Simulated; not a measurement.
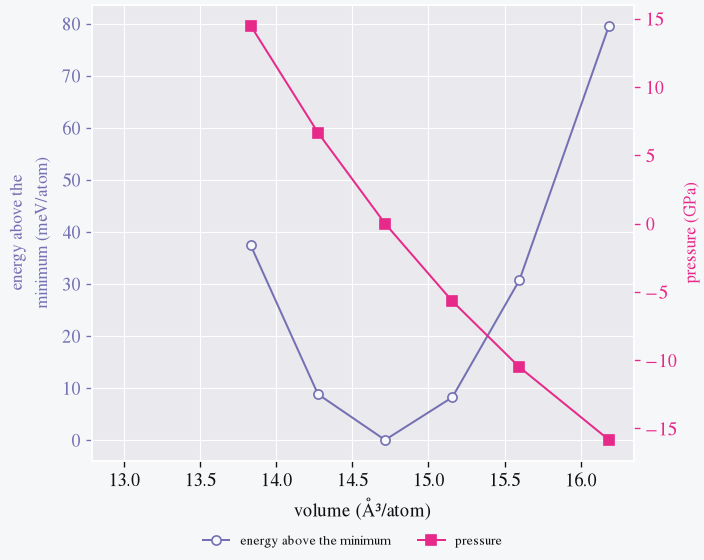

The plot gives the computed energy above the minimum and pressure against volume for TiRh, space group P4/mmm (No. 123).

Starting cell:
```xyz
2
Lattice="2.9490 0.0000 0.0000 0.0000 2.9490 0.0000 0.0000 0.0000 3.3842" Properties=species:S:1:pos:R:3 pbc="T T T"
Ti    1.4745    1.4745    1.6921
Rh    0.0000    0.0000    0.0000
```

Calculation: third-order Birch-Murnaghan fit to density functional energies at scaled volumes of the given relaxed cell, shape and atoms relaxed at each volume (as far as symmetry leaves them free); energies count from the fitted minimum; plane waves with PAW datasets, Γ-centred k mesh. Level: r2SCAN, no spin polarisation.

- wave cutoff: 500 eV
- k mesh: 14×14×12
- occupations: Gaussian
- smearing width: 0.1 eV

The points at volume 12.949 Å³/atom and 13.391 Å³/atom are left out of the plot. What values does the calculation give there?

```
volume (Å³/atom)  energy above the minimum (meV/atom)  pressure (GPa)
          12.949                                169.1           34.50
          13.391                                 89.5           23.69
```

Wall time of the runs with 2 atoms in the input, where recorded: r2SCAN fixed-volume relaxation (7 runs), 27 to 49 s each; r2SCAN cell relaxation, 97 s. They ran on one thread of Arm Neoverse V2. The times give a sense of scale, and aren't a controlled comparison. The hosts were shared with other jobs. The program was a development build.
